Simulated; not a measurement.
```xyz
4
Lattice="2.9275 0.0000 0.0000 -1.4638 2.5353 0.0000 0.0000 0.0000 9.2264" Properties=species:S:1:pos:R:3 pbc="T T T"
Ti    0.0000    1.6902    2.3011
Ti    0.0000    1.6902    6.9252
Ti    1.4638    0.8451    0.0000
Al    1.4638    0.8451    4.6132
```

Space group P-6m2; a cell that goes back to a database of computed crystals (as listed there, or changed since), not necessarily the ambient phase; computed pressure about −3 GPa in this cell.

Theory: Kohn-Sham DFT of a periodic cell, PBEsol, built-in PAW.

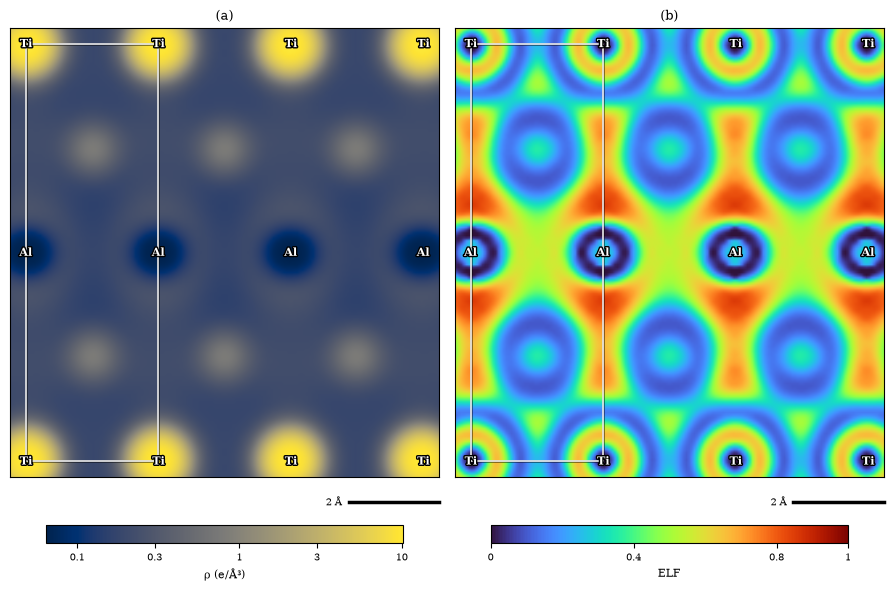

Ti$_{3}$Al. (a) valence electron density; (b) electron localisation function on the (010) plane of the conventional cell.

In a PAW calculation such maps are meaningful between the atoms, not at the nuclei.

Q: Read the bonding off the picture.

A:
- The section cuts through Ti and Al sites.
- Atoms just off the plane (Ti, 0.8 Å away) can leave unmarked features too.
- Al–Al (2.93 Å): ρ at the midpoint is about 0.18 e/Å³; the ELF is about 0.55 at the midpoint.
- Ti–Ti (2.93 Å): ρ is about 0.19 e/Å³ halfway; the ELF is about 0.25 at the midpoint; no localised pair shows between them.
- Between the atoms the lowest density in this plane is 0.16 e/Å³.
- The ELF has a maximum of about 0.75 in the space between the atoms, 1.7 Å from four Ti atoms, on no atom or two-centre bond.
- The features right at Ti lie inside the PAW spheres, where the map follows smoothed inner orbitals and isn't to be read closely.

Q: Metal or insulator at this level of theory?

A: It is metallic or semimetallic at this level of theory: no gap opens.

Run time: the PBEsol band structure behind this (4 atoms in its input) needed 3 s on 2 threads of Intel Xeon 6975P-C (Granite Rapids), with a peak memory of 0.46 GiB. The command was `dft run input.yaml --threads 2 --pin off --max-ram 5632MiB --backend cpu --events-out ev --progress --plain --runs-dir out`. The host was shared with other jobs. The program was a development build.
